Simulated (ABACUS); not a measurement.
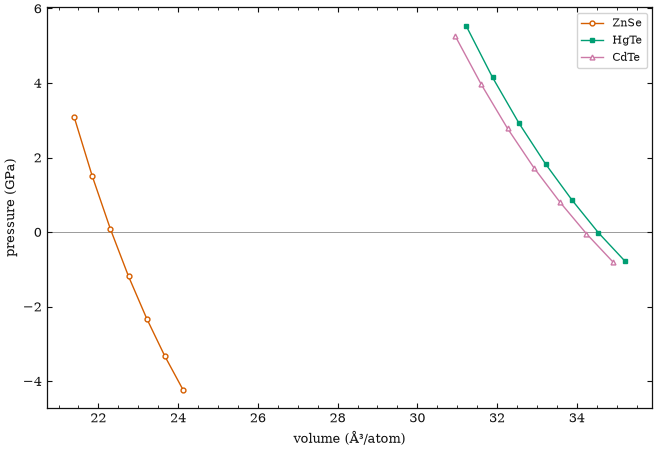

The figure shows the pressure against volume, with one curve for each compound, for CdTe, HgTe and ZnSe (all in space group F-43m (No. 216)).

Method: DFT in plane waves or numerical atomic orbitals with pseudopotentials, no spin polarisation; energies at scaled volumes of the given cell, shape and fractions fixed, counted from the fit's minimum, third-order Birch-Murnaghan fit (ABACUS 3.10.1). Level: PBEsol.

- occupations: Fermi–Dirac
- smearing width: 0.05 eV
- potentials: PseudoDojo NC SR 0.4.1 PBEsol standard

Settings that differ: ZnSe: density cutoff 4730 eV, wave cutoff 1180 eV, k mesh 8×8×8; HgTe: density cutoff 4520 eV, wave cutoff 1130 eV, k mesh 7×7×7; CdTe: density cutoff 5610 eV, wave cutoff 1400 eV, k mesh 7×7×7.

**Order the curves by fitted equilibrium volume, smallest first.**

ZnSe 22.333, CdTe 34.226, HgTe 34.550 Å³/atom.

**For ZnSe: how does the pressure vary with volume?**

It falls from 3.09 GPa at volume 21.39 Å³/atom to −4.23 GPa at 24.12 Å³/atom, and changes sign near 22.33 Å³/atom.

Limits of the calculation: spin-orbit coupling left out, heavy elements (HgTe).

Run times: 24 timed runs behind this (PBEsol equation of state; inputs of 2 atoms) took 12 s to 3.7 min of wall time each (median 20 s), on 4 MPI ranks of various AMD EPYC and Intel Xeon processors. Launch command: `OMP_NUM_THREADS=1 mpirun -np 4 abacus > log`. The hosts were shared with other jobs.
